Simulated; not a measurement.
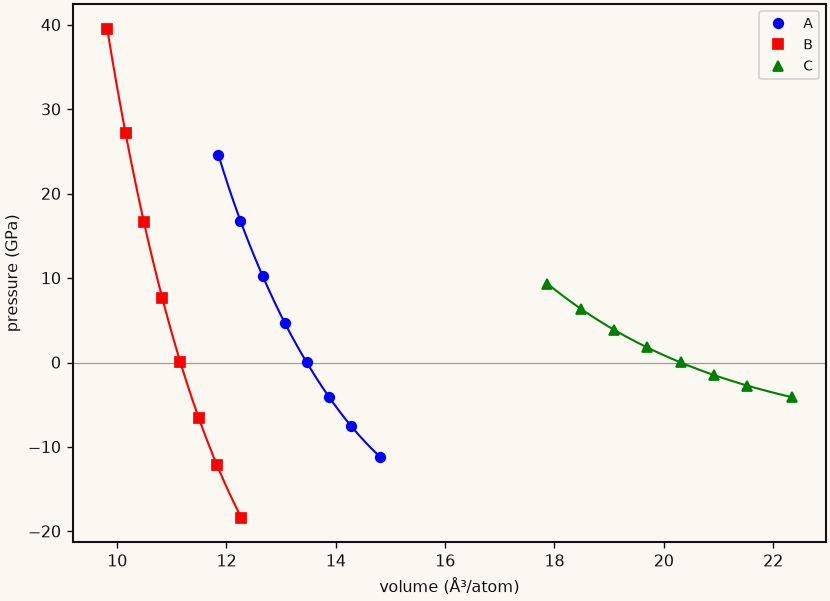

The picture above shows the pressure against volume, with one curve for each compound, for BaF₂, Si₂Ni and ZrO₂ (all in space group Fm-3m (No. 225)). The labels are replaced by letters.

Method: third-order Birch-Murnaghan fit to density functional energies at scaled volumes of the given relaxed cell, shape and atoms relaxed at each volume (as far as symmetry leaves them free); energies count from the fitted minimum; plane waves with PAW datasets, Γ-centred k mesh. Level: PBE, no spin polarisation.

```tsv
setting	value
wave cutoff	420 eV
occupations	Gaussian
```

Which letter stands for which compound?

Answer. A: Si2Ni; B: ZrO2; C: BaF2.

Limits of the calculation: no spin polarisation, a magnetic state may lie lower (Si2Ni).

Run times: 24 of the runs behind this (inputs of 3 atoms) took 0.98 to 19 s of wall time each (median 2.9 s), on one thread of various AMD EPYC and Arm Neoverse processors. The hosts were shared with other jobs. The program was a development build.
